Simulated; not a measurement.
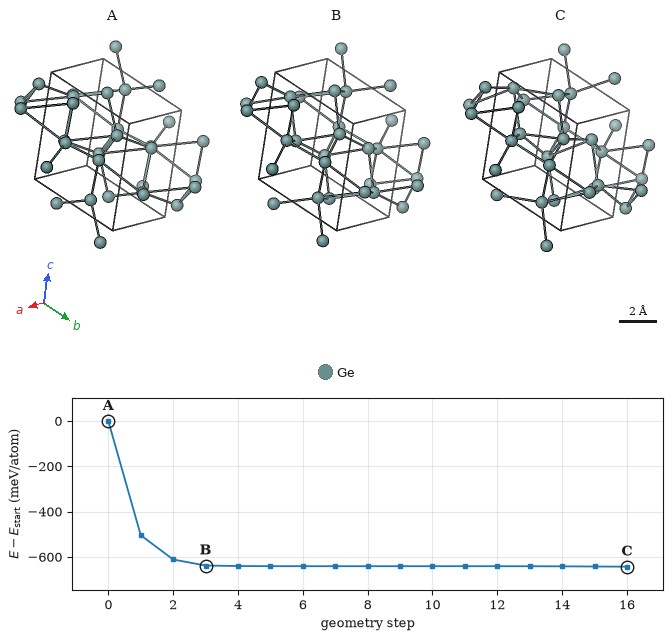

Frames of a relaxation of crystalline Ge (set up in P1), marked on the history of the run. The picture is a ball-and-stick view of the cell of the calculation, seen slightly off an axis.

Case: cell sheared at random, sigma 0.1, atoms nudged by 0.01 Å; relaxed back.

Level of theory: DFT PBEsol, scalar-relativistic, plane waves, PAW. Settings: plane-wave cutoff 420 eV; k-point mesh 6 × 6 × 6; occupations gaussian; smearing width 0.15 eV; no spin polarisation; atoms relaxed in a fixed cell; force threshold 0.01 eV/Å; at most 80 steps.

What happens along the run?

Answer. The run was cut off at its time limit before the relaxation converged, so the last structure is only a point on the way. The largest move is that of a Ge atom, 0.65 Å roughly along [−1 −3 0]. The cell doesn't change. Some distances before and after: Ge–Ge 2.393 → 3.090 Å, Ge–Ge 1.976 → 2.608 Å, Ge–Ge 1.976 → 2.584 Å, Ge–Ge 3.185 → 2.620 Å. Bond angles that change, for instance: Ge–Ge–Ge 104.6° → 71.8°, Ge–Ge–Ge 112.2° → 79.8°, Ge–Ge–Ge 74.5° → 105.9°. The space group stays P1 (No. 1). Over 16 geometry steps the energy falls by 643 meV per atom. The largest force component goes from 7.1 to 0.1 eV/Å. The forces were under the threshold at step 7 (counted from 0), but the run went on from there. Cost: 14 min on 2 threads of Arm Neoverse V2, on a shared host, peak memory 1.1 GiB. From step 0 to 3: a Ge atom moves most (0.46 Å), energy −638 meV per atom. From step 3 to 16: a Ge atom moves most (0.51 Å), energy −5.0 meV per atom.

```
step  E − E(0), meV/atom  largest force component, eV/Å
   0                0.00                         7.0733
   1             -503.98                         1.7082
   2             -611.05                         0.6849
   3             -637.72                         0.2111
   4             -639.85                         0.0854
   5             -640.53                         0.0259
   6             -640.65                         0.0119
   7             -640.67                         0.0073
   8             -640.67                         0.0029
   9             -640.67                         0.0021
  10             -640.67                         0.0016
  11             -640.68                         0.0121
  12             -640.72                         0.0222
  13             -640.84                         0.0421
  14             -641.23                         0.0693
  15             -641.95                         0.0546
  16             -642.72                         0.1014
```
